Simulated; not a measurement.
Here is a crystal structure:

```
W S
1.0
     3.32458    0.00000    0.00000
    -1.66229    2.75518    0.00000
     0.00000    0.00000   23.68815
W S
2 4
Direct
  0.33333 0.66667 0.63794
  0.66667 0.33333 0.36206
  0.33333 0.66667 0.29624
  0.66667 0.33333 0.57210
  0.33333 0.66667 0.42790
  0.66667 0.33333 0.70376
```

Interpret the file: composition, symmetry and coordination.

The structure is one of WS$_{2}$. The cell has 6 atoms, namely 2 W, 4 S. Around each W lie six S in a trigonal prismatic arrangement at 2.41 to 2.46 Å. The coordination shell of S holds three W in a trigonal pyramidal arrangement at 2.41 to 2.46 Å. Some metal-metal contacts may not be counted. The contacts within bonding distance build WS2 layers parallel to (001).

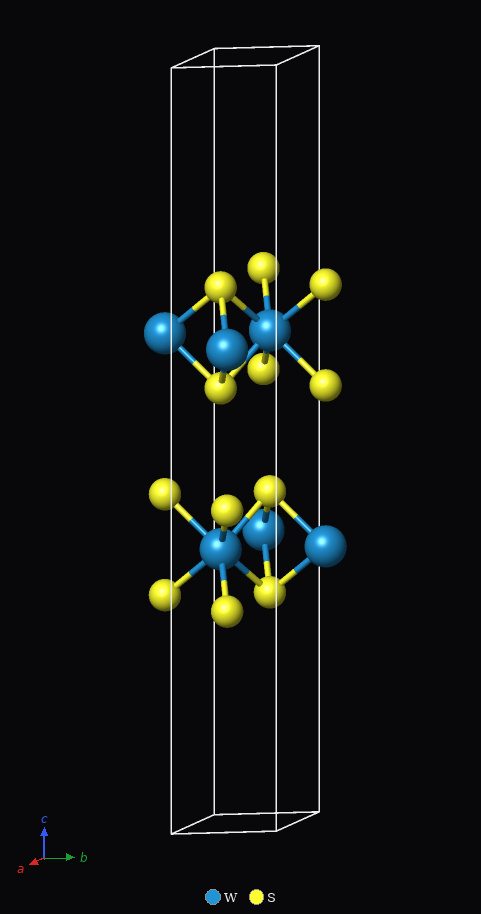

Ball-and-stick model, viewed slightly off an axis. Lines trace the edges of the simulation cell. Atoms of adjacent cells appear where they bond to atoms in the box.

The structure was taken from a structure listed in the Materials Project. The cell was then strained or its atoms displaced on purpose. A calculation with the program used it as input.

Time and hardware: the r2SCAN single point behind this (6 atoms in its input) took 61 s on one thread of Intel Xeon at 2.7 GHz, with a peak memory of 1.2 GiB. Launch command: `dft run input.yaml --threads 1 --pin off --max-ram 2560MiB --backend cpu --events-out ev --progress --plain --runs-dir out`. The host was shared, so the time is rough. The program was a development build.
